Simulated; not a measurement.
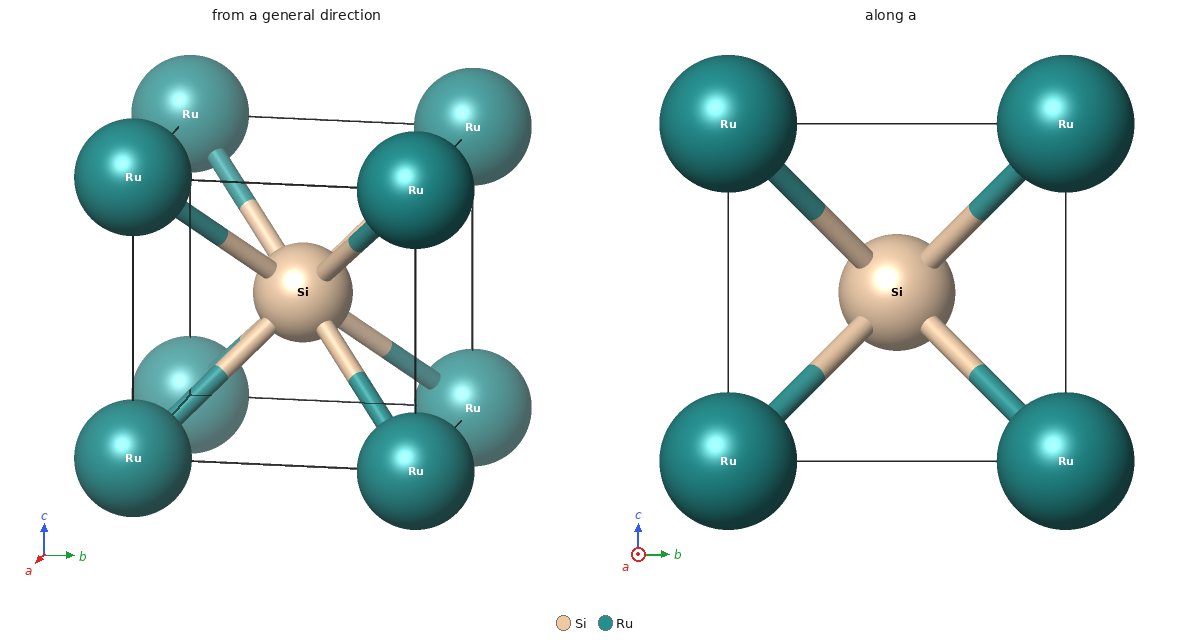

The crystal in a ball-and-stick representation, seen from a general direction and along the a axis. The conventional unit cell is outlined; an atom on or near a face, edge or corner is repeated at each equivalent position.

Count the atoms and give the formula.

Answer. SiRu. The cell holds 1 Si, 1 Ru, counting shared atoms by their share.

What is the Hermann-Mauguin symbol of the space group?

Answer. Pm-3m (No. 221), with Si on 1b and Ru on 1a.

What structure family is shown?

Answer. Caesium chloride (CsCl, B2) type.

In how many dimensions do the bonds extend?

Answer. The bonds build a three-dimensional framework.

The cell started as a structure listed in the Materials Project. Earlier steps of the study may have refined or changed the cell and positions. It went into a calculation with the program.

Cost: the PBE single point behind this (2 atoms in its input) took 19 s on one thread of Intel Xeon Platinum 8488C (Sapphire Rapids), with a peak memory of 0.43 GiB. The host was shared with other jobs. The program was a development build.
